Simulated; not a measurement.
A series of calculations on CaCN$_{2}$

### Relaxation

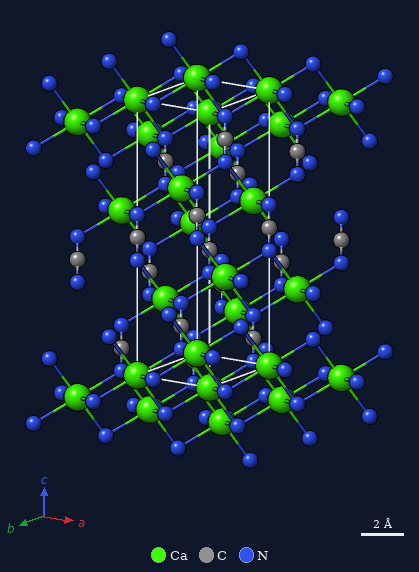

A crystal of CaCN2 (set up in R-3m), before the relaxation. The picture is a ball-and-stick view of the conventional cell (3 times the calculation's cell), repeated 2 × 2 × 1 with one cell outlined, seen from a free direction. Lengths and directions refer to the drawn axes.

Case: volume × 0.97, shape and atoms relaxed.

All numbers below come from DFT PBE, scalar-relativistic, plane waves, PAW.

Input
```yaml
crystal:
  lattice:
    - [1.8404334437, 1.0625747441, 4.9017500379]
    - [-1.8404334437, 1.0625747441, 4.9017500379]
    - [0.0, -2.1251494883, 4.9017500379]
  atoms:
    - { symbol: Ca, position: [0.0, 0.0, 0.0] }
    - { symbol: C, position: [0.5, 0.5, 0.5] }
    - { symbol: "N", position: [0.416817608, 0.416817608, 0.416817608] }
    - { symbol: "N", position: [0.583182392, 0.583182392, 0.583182392] }
basis:
  ecutwfc: 420
kpoints:
  mp_grid: { grid: [9, 9, 9] }
hamiltonian:
  xc: pbe
scf:
  occupations: { method: gaussian, width: 0.02 }
output:
  forces: true
  stress: true
  eigenvalues: true
relax:
  adjacent_minimum: "off"
  f_tol: 0.01
  max_steps: 30
  cell: { stress_tol: 0.1, fix: [volume] }
```

Command:
```bash
dft run input.yaml --threads 1 --pin off --max-ram 2560MiB --backend cpu --events-out ev --progress --plain --runs-dir out
```

### Predict the outcome.

After 3 accepted moves (4 points after the start) the energy has fallen by 2.5 meV per atom. Largest force component: 0.88 eV/Å at the start, 0.00054 eV/Å at the end. The pressure goes from 3.97 to 2.08 GPa. The SCF was repeated once at an unchanged geometry on a basis and grid sized afresh for the cell, which shifted the energy by 0.1 meV per atom at most. The atoms keep their places relative to the cell (all moves are under 0.005 Å). The drawn cell changes at constant volume: a = b 3.681 → 3.668 Å (−0.4 %), c 14.705 → 14.812 Å (+0.7 %). Near-neighbour distances that change, for instance: C2–N3 1.223 → 1.234 Å. The space group stays R-3m (No. 166).

### Relaxation

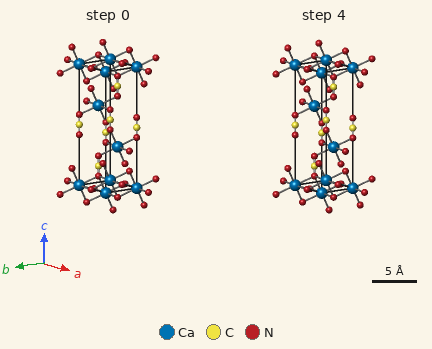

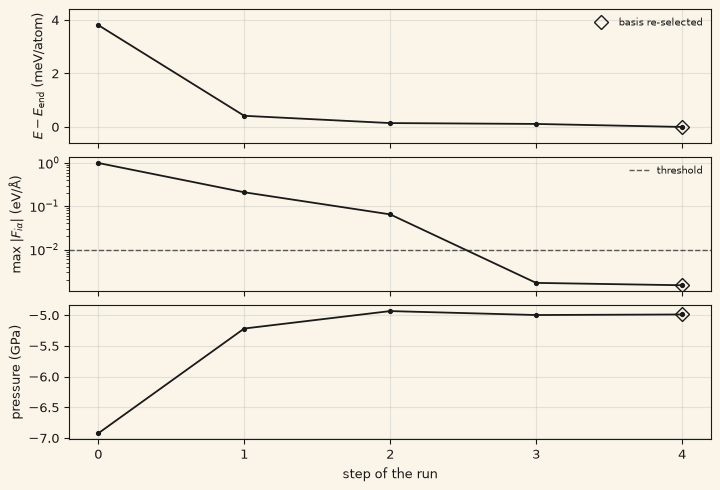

First and last geometry of a relaxation of crystalline CaCN$_{2}$ (set up in R-3m), with the history of the run. A ball-and-stick model of the conventional cell (3 times the calculation's cell), seen from a free direction. Lengths and directions refer to the drawn axes.

Case: volume × 1.10, shape and atoms relaxed.

These are results of DFT PBE, scalar-relativistic, plane waves, PAW, not measurements. Settings: plane-wave cutoff 420 eV; k-point mesh 9 × 9 × 9; occupations gaussian; smearing width 0.02 eV; no spin polarisation; cell relaxed at fixed volume; force threshold 0.01 eV/Å; at most 30 steps.

> What do the curves and the structures tell?

It converged. No atom moves by more than 0.005 Å relative to the cell. The drawn cell changes at constant volume: a = b 3.863 → 3.878 Å (+0.4 %), c 15.138 → 15.021 Å (−0.8 %). Near-neighbour distances that change, for instance: C–N 1.255 → 1.242 Å, Ca–N 2.566 → 2.570 Å. The space group stays R-3m (No. 166). Over 3 accepted moves (4 points after the start) the energy falls by 3.8 meV per atom. The largest force component goes from 1 to 0.0015 eV/Å. Pressure: −6.92 GPa at the start and −4.99 GPa at the end. At 1 point the geometry stayed and the basis and grid were re-selected for the new cell (energy shift of 0.1 meV per atom at most each time). Cost: 45 s on 1 thread of Arm Neoverse N1, on a shared host, peak memory 0.38 GiB.

| step | E − E(0), meV/atom | largest force component, eV/Å | pressure, GPa | note |
| --- | --- | --- | --- | --- |
| 0 | 0.00 | 0.9958 | -6.92 |  |
| 1 | -3.39 | 0.2099 | -5.22 |  |
| 2 | -3.67 | 0.0648 | -4.93 |  |
| 3 | -3.70 | 0.0017 | -5.00 |  |
| 4 | -3.81 | 0.0015 | -4.99 | same geometry, new basis |

### A change

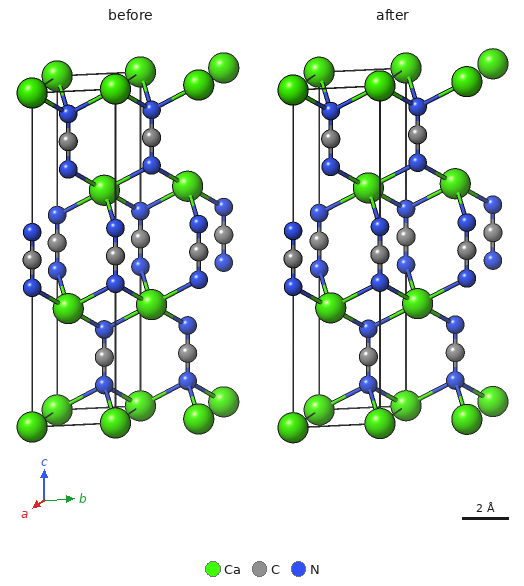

Left: crystalline CaCN2 (set up in R-3m). Right: the same structure after one change, at the same scale. Style: ball-and-stick. Shown: the conventional cell (3 times the calculation's cell), repeated 1 × 2 × 1 with one cell outlined, slightly off an axis. Lengths and directions refer to the drawn axes.

All numbers below come from DFT PBE, scalar-relativistic, plane waves, PAW. Settings: plane-wave cutoff 420 eV; k-point mesh 9 × 9 × 9; occupations gaussian; smearing width 0.02 eV; no spin polarisation.

**Which change leads from the left to the right?**

The volume is changed by +10.0 %. The cell's shape and the atoms are relaxed at that volume.

**What does the change do?**

The energy rises by 24.8 meV per atom. The pressure goes from 0.0 to −5.0 GPa. Cell: a = b 3.718 → 3.878 Å (+4.3 %), c 14.855 → 15.021 Å (+1.1 %). Volume +10.0 %. The largest moves relative to the cell, 0.008 Å, are those of N atoms. Ca and C stay in place. Among the bonded contacts that change: Ca–N 2.479 → 2.570 Å, C–N 1.236 → 1.242 Å. The space group stays R-3m (No. 166).
